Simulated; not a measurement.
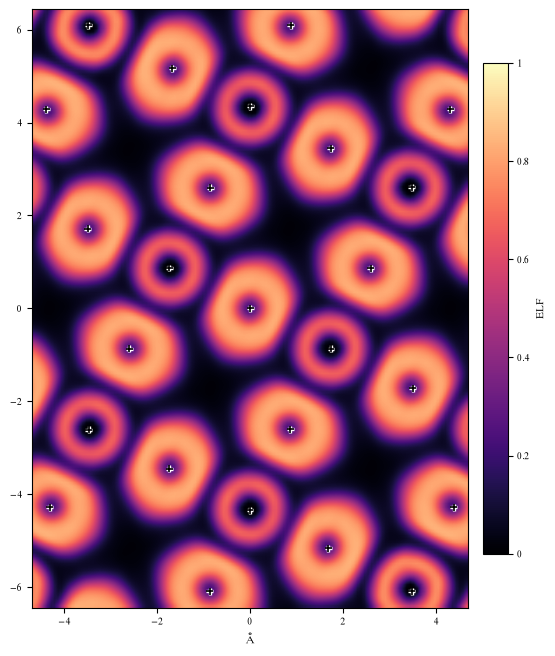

The ELF on a plane through atoms (crosses mark nuclei in the plane).

Theory: DFT PBEsol, scalar-relativistic, plane waves, PAW.

Candidates:
A. CaGa₁₅P₁₆ (cell charge −1, with a compensating background) (cell with a defect), a = 9.42 Å, b = 9.42 Å, c = 9.42 Å, α = 109.47°, β = 109.47°, γ = 109.47°. 
B. Sr₇ScTi₆O₂₁ (cell with a defect), a = 6.74 Å, b = 8.70 Å, c = 8.70 Å, α = 113.58°, β = 104.96°, γ = 104.96°. The program warned that a starting moment wasn't kept; spin-polarised, but the moments vanished.
C. MgGa₁₅P₁₆ (cell charge −1, with a compensating background) (cell with a defect), a = 9.42 Å, b = 9.42 Å, c = 9.42 Å, α = 109.47°, β = 109.47°, γ = 109.47°. 

> Which system is this?

Candidate B: Sr₇ScTi₆O₂₁ on the (101) plane of the calculation cell, which holds Sc, Ti and O. Ti–O (1.87 Å): the ELF peaks at about 0.85 in the valence shell of O, 0.6 Å from its nucleus, and is about 0.25 at the midpoint: no localised pair shows between them. Sc–O (2.02 Å): the ELF peaks at about 0.85 in the valence shell of O, 0.6 Å from its nucleus, and drops to about 0.15 between the two atoms (no localised pair shows between them).

Cost: 3 timed runs behind this (PBEsol relaxation; inputs of 32 to 35 atoms) took 19 to 80 s of wall time each, on 8 threads of Arm Neoverse V2. Launch command: `dft run input.yaml --threads 8 --pin off --max-ram 16384MiB --backend cpu --events-out ev --progress --plain --runs-dir out`. The hosts were shared, so the times are rough. The program was a development build.
